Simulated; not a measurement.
Here is a crystal structure:

```
CELL_PARAMETERS angstrom
5.14765 0.00000 0.00000
0.00000 3.25172 0.00000
-0.38639 0.00000 4.76980
ATOMIC_POSITIONS crystal
Mo 0.32127 0.00726 0.22882
Mo 0.67873 0.00726 0.77118
C 0.50000 0.48548 0.50000
Mo 0.82127 0.50726 0.22882
Mo 0.17873 0.50726 0.77118
C 0.00000 0.98548 0.50000
```

Describe what this structure looks like.

Answer. Chemical formula Mo2C. The symmetry is that of C2 (No. 5), on a base-centred monoclinic lattice. Counting shared atoms by their share gives 4 Mo, 2 C, or 6 atoms. Numbers of contacts at bonding distance: Mo 5 and C 6. Some metal-metal contacts may not be counted.

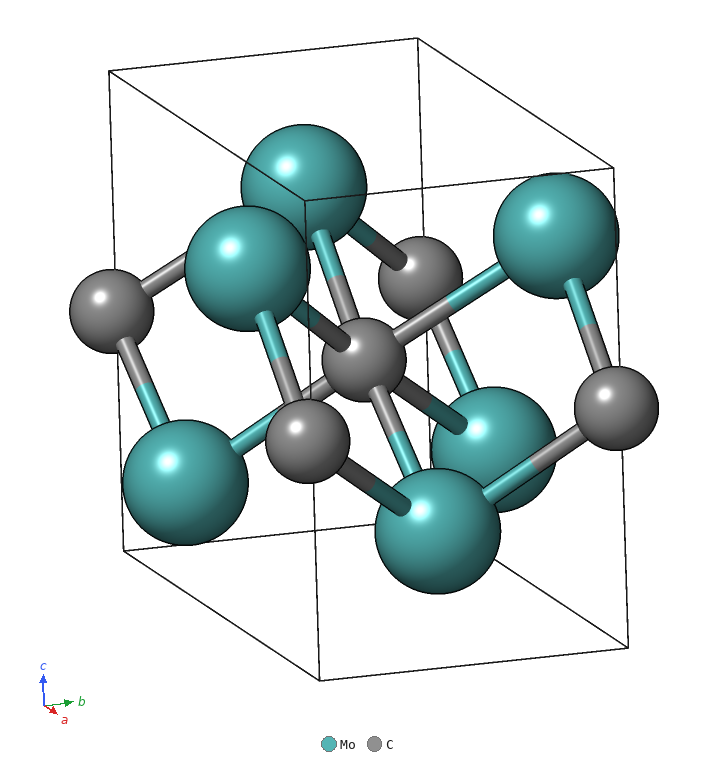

Figure: ball-and-stick view slightly off an axis. The lines enclose the conventional unit cell; boundary atoms appear with their images. Colours: molybdenum teal, carbon grey.

Source of the structure: a structure listed in the Materials Project. The cell was then strained or its atoms displaced on purpose. The program was used for an electronic-structure calculation on it.

At this level of theory the cell isn't at rest (stretched, at -18 GPa and force components up to 2.4 eV/Å), so its distances can differ from those at equilibrium, the more so the softer the solid.

Timing: the PBE single point behind this (3 atoms in its input) took 40 s of wall time on one thread (processor not recorded). The program was a development build.
